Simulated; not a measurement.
Scan of the smearing width.
- system: Hf3N2 (R-3m, 5 atoms in the cell)
- method: unnamed code, DFT PBEsol, scalar-relativistic, plane waves, PAW; cutoff 420 eV, 12×12×12 k-mesh, Gaussian smearing
ΔE is the free energy less its value at the smallest setting, 0.01 eV.
Dashed lines or grey bands mark the tolerance: 1 meV/atom and 0.1 GPa.
On logarithmic panels, open markers lie below the reference value and filled ones above.
The atoms sit off their equilibrium sites.
Values: 0.5 eV, 0.2 eV, 0.1 eV and 0.01 eV.

Question: How do the results converge (to 1 meV/atom and 0.1 GPa)?

Answer: The free energy is within 1 meV/atom of the smallest setting's value from 0.1 eV down. It is off by 21 meV/atom at 0.5 eV and 2.8 meV/atom at 0.2 eV (always below it). The pressure is within 0.1 GPa of the smallest setting's value at every setting shown, 0.5 eV included. The largest deviation is 0.05 GPa. The free energy falls with the width because it holds the −TS term of the fractional occupations.

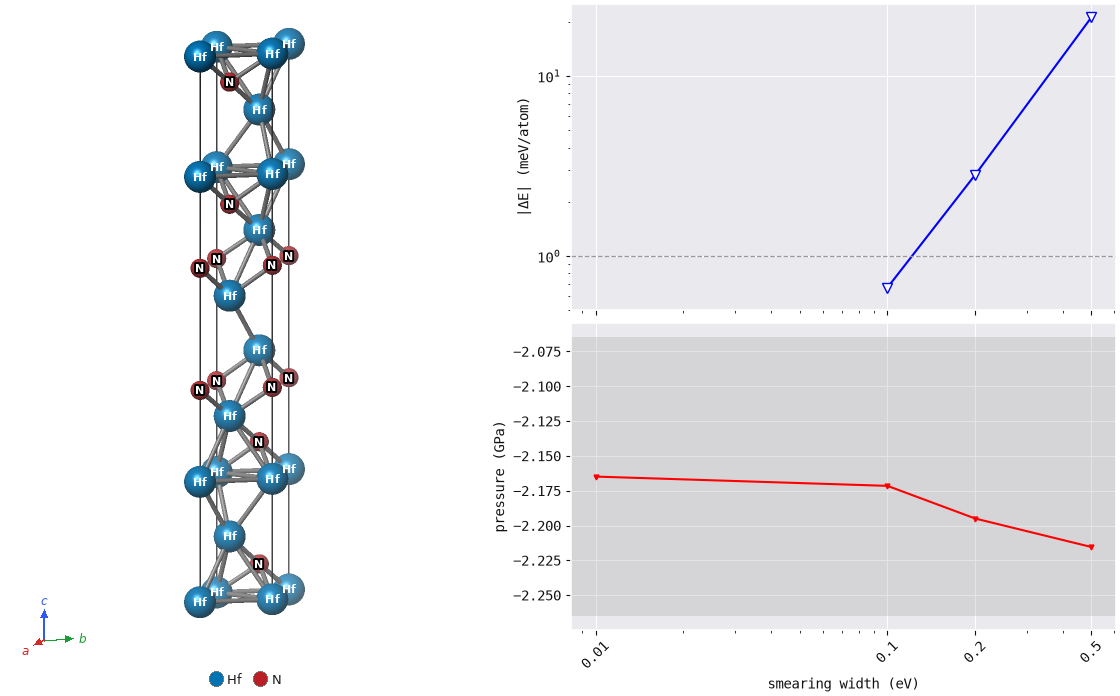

Beside the plot: the structure in its conventional cell.

Run times: 4 timed runs behind this (PBEsol single point; inputs of 5 atoms) took 18 s to 1.9 min of wall time each, on one thread of Intel Xeon 6975P-C (Granite Rapids) or Intel Xeon at 2.5 GHz (Skylake/Cascade Lake). The hosts were shared with other jobs. The program was a development build.
